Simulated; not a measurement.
```xyz
40
Lattice="-4.8291 -1.5416 -5.7152 -6.2271 4.6249 -0.0062 1.3980 6.1665 -5.7089" Properties=species:S:1:pos:R:3 pbc="T T T"
Ti   -6.3664    6.1681   -7.4354
Ga   -6.3682    3.0493   -7.5439
Ga   -1.5546    1.5375   -1.7799
Ga   -6.3549    9.2843   -7.5470
Ga   -3.3016    0.0064   -3.9426
Ga   -8.1221    7.7192   -9.6537
Ga   -3.2867    6.1569   -3.9313
Ga   -3.2985    3.0755   -3.9353
Ga   -6.2215    4.6222   -4.4906
Ga   -6.2389    1.5370   -4.5495
Ga   -4.8407    4.6280  -10.2603
Ga   -6.2174    7.7125   -4.4897
Ga   -3.4634    1.5404   -6.8893
Ga   -4.8277    4.6263   -1.1810
Ga   -3.4013    7.7230   -6.8879
Ga   -3.4033    4.6113   -6.8940
O    -4.4370    6.1668   -7.1845
O    -4.4434    3.0952   -7.1905
O    -5.8376    6.1603   -1.4856
O    -5.8287    3.0781   -1.4760
O    -3.8416    6.1650   -9.9539
O    -3.8377    3.0890   -9.9612
O    -5.2251    6.1663   -4.2582
O    -5.2391    3.0794   -4.2565
O    -7.6125    4.6260   -3.2333
O    -6.2015    7.6883   -8.9313
O    -6.2026    4.6470   -8.9320
O    -1.3847    3.0821   -3.2279
O    -8.2757    6.1709   -8.1770
O    -3.4466    4.6414   -2.4883
O    -3.4582    1.5385   -2.5009
O    -2.0431    4.6063   -8.1984
O    -2.9560    7.7048   -5.0866
O    -2.9425    4.6205   -5.0997
O    -2.9418    1.5437   -5.1067
O    -9.1617    3.0894   -5.1048
O    -0.5036    6.1554   -6.3355
O    -6.6727    7.6609   -6.3318
O    -6.6772    4.6762   -6.3322
O    -6.7262    1.5466   -6.3419
```

Computed without spin polarisation.

Method: DFT PBE, scalar-relativistic, plane waves, PAW.

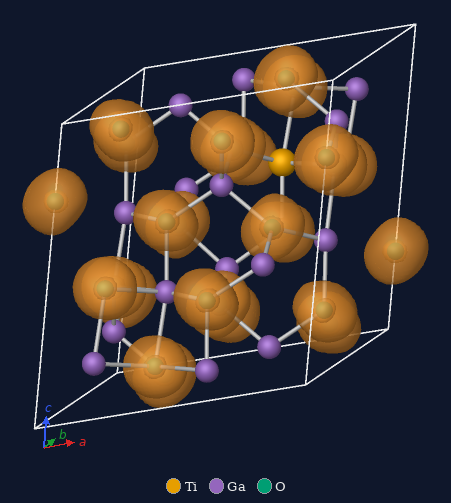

TiGa15O24 (cell charge +1, with a compensating background) (cell with a defect). Isosurface of the ELF at 0.65 (orange), seen slightly off an axis. Core shells and regions of very low density are left out. Sticks mark near contacts.

Where are the electrons localised?

The ELF exceeds this value in 24 regions wrapped around O (the valence shell of each), counted in one cell of 40 atoms. Any copies at cell faces, edges or corners count once.

Values along some short contacts:
Ga–O (1.84 Å): the ELF peaks at about 0.80 in the valence shell of O, 0.6 Å from its nucleus, and is about 0.40 at the midpoint. Ti–O (1.88 Å): the ELF peaks at about 0.85 in the valence shell of O, 0.6 Å from its nucleus, and is about 0.25 at the midpoint; no shared electron pair shows on this line.

Does the calculation give a band gap?

It is gapped, with a Kohn–Sham gap of 2.8 eV at the computed k-points (the band edges may lie off the mesh, which would make the gap smaller).

Run time: the PBE relaxation behind this (40 atoms in its input) took 82 s of wall time on 8 threads of Arm Neoverse V1, with a peak memory of 2.1 GiB. Command: `dft run input.yaml --threads 8 --pin off --max-ram 16384MiB --backend cpu --events-out ev --progress --plain --runs-dir out`. The host was shared with other jobs. The program was a development build.
